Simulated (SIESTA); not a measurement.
**A series of single points on TaN**

System: TaN (2 atoms in the cell).
Method: Kohn-Sham DFT of a periodic cell, PBEsol, PseudoDojo 0.4 standard, converted to PSML, no spin polarisation (SIESTA 5.4.2).

The 7 runs differ only in the geometry, by an even scaling of the cell at fixed fractional positions. The structure derives from an entry of the Crystallography Open Database.

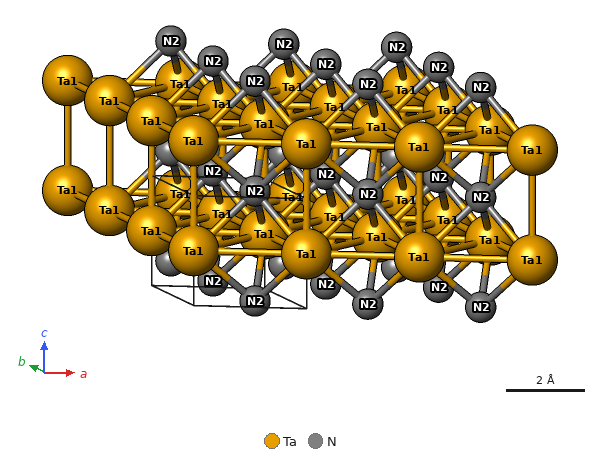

Figure 1. The structure of run 4 (ball-and-stick view of the cell of the calculation, repeated 3 × 3 × 2, seen slightly off an axis; atoms are numbered from 1 in the order of the input). An atom can appear more than once, as a periodic image.

### Input of run 4
```
SystemName                      TaN
SystemLabel                     TaN
NumberOfSpecies                 2
NumberOfAtoms                   2
%block ChemicalSpeciesLabel
  1  73 Ta
  2   7 N
%endblock ChemicalSpeciesLabel

LatticeConstant                 1.0 Ang
%block LatticeVectors
     2.9380000000     0.0000000000     0.0000000000
    -1.4690000000     2.5443826363     0.0000000000
     0.0000000000     0.0000000000     2.8830000000
%endblock LatticeVectors
AtomicCoordinatesFormat         Fractional
%block AtomicCoordinatesAndAtomicSpecies
     0.0000000000     0.0000000000     0.5000000000  1  Ta
     0.6666666667     0.3333333333     0.0000000000  2  N
%endblock AtomicCoordinatesAndAtomicSpecies

%block kgrid.MonkhorstPack
   10   0   0  0.0
    0  10   0  0.0
    0   0   9  0.0
%endblock kgrid.MonkhorstPack
XC.Functional                   GGA
XC.Authors                      PBEsol
PAO.BasisSize                   DZP
PAO.EnergyShift                 0.003 Ry
Mesh.Cutoff                     800 Ry
OccupationFunction              FD
ElectronicTemperature           0.05 eV
MaxSCFIterations                120
SCF.MustConverge                false
SCF.Mixer.Method                Pulay
SCF.Mixer.Weight                0.25
SCF.Mixer.History               8
SCF.DM.Tolerance                5.0e-05
SCF.H.Tolerance                 1.0e-03 eV
WriteForces                     true
Charge.Mulliken                 end
%block PAO.Basis
  Ta 5
  n=5 0 2
    3.138 0.000
  n=6 0 2
    7.687 0.000
  n=5 1 2
    3.782 0.000
  n=6 1 1
    7.687
  n=5 2 2
    7.138 0.000
%endblock PAO.Basis
```

Command:
```bash
siesta < TaN.fdf > TaN.out 2>&1
```

Run 5 differs from it as follows:
```diff
-     2.9380000000     0.0000000000     0.0000000000
-    -1.4690000000     2.5443826363     0.0000000000
-     0.0000000000     0.0000000000     2.8830000000
+     2.9574575207     0.0000000000     0.0000000000
+    -1.4787287603     2.5612333435     0.0000000000
+     0.0000000000     0.0000000000     2.9020932717
```

### Results, with one run withheld

```tsv
run	volume per atom (Å³)	free energy per atom, from the lowest run given (meV)	pressure (GPa)
1	10.129	47.01	25.38
2	10.345	19.52	15.70
3	10.560	4.28	7.12
4	10.776	0.00	−0.58
5	10.991	?	?
6	11.207	20.29	−13.88
7	11.422	42.77	−19.46
```

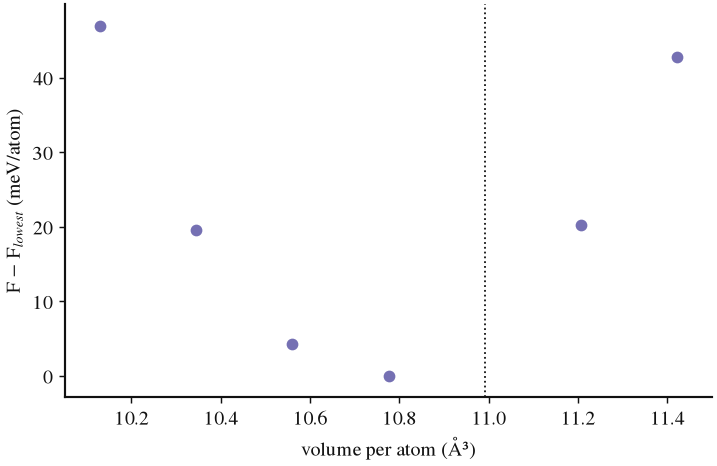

Figure 2. Free energy per atom of the runs given; the dotted line marks run 5.

Estimate the energy of run 5 from the others.

A cubic polynomial in V^(−2/3) (the Birch–Murnaghan form), fitted to the 6 runs given, misses them by at most 0.03 meV per atom. With x = V^(−2/3) − 0.20564 Å⁻², it reads F = 0.10901 + 562.34 x + 6.6462e+05 x² + 4.1489e+05 x³ (meV per atom). At run 5 it gives 5.67 meV per atom, and the run itself gives 5.67. The slope of the fit gives a pressure −dF/dV of −7.62 GPa there, and the run prints −7.72 GPa. The two needn't agree exactly: the fit is approximate, and the printed stress carries an error of its own. The fit has its minimum at 10.757 Å³ per atom, where V d²F/dV² gives 370 GPa. Cell shape and fractional positions are held, so this is the stiffness under even scaling; the relaxed bulk modulus wasn't computed.

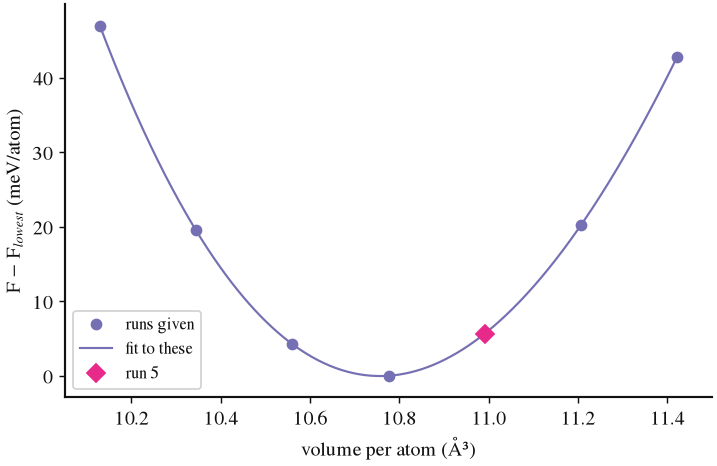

Figure 3. The fit and the withheld run.

### Some lines of the output (run 5)
```
[...]
outcell: Cell volume (Ang**3)        :     21.9826
stepf: Fermi-Dirac step function
siesta: Etot    =     -2049.646402
siesta: FreeEng =     -2049.646765
        iscf     Eharris(eV)        E_KS(eV)     FreeEng(eV)     dDmax    Ef(eV) dHmax(eV)
siesta: E_KS(eV) =            -2054.3050
siesta: E_KS - E_eggbox =     -2054.3050
siesta: Etot    =     -2054.305025
siesta: FreeEng =     -2054.305414
siesta:         Fermi =      -4.219411
siesta: Cell volume =         21.982599 Ang**3
    Orbital volume contribution        =           1.651175 eV
```

Notes: Points of doubt noted for this run: mulliken charges mean little with such far-reaching orbitals. Spin–orbit coupling is left out, which matters for Ta. With a small basis of atomic orbitals these values can differ much from converged plane-wave results.

Run times: 7 timed runs behind this (PBEsol single point; inputs of 2 atoms) took 48 to 57 s of wall time each (median 51 s), on one thread of Arm Neoverse V2. Launch command of the longest: `siesta TaN.fdf > TaN.out 2>&1`. The hosts were shared with other jobs, which can slow a run.
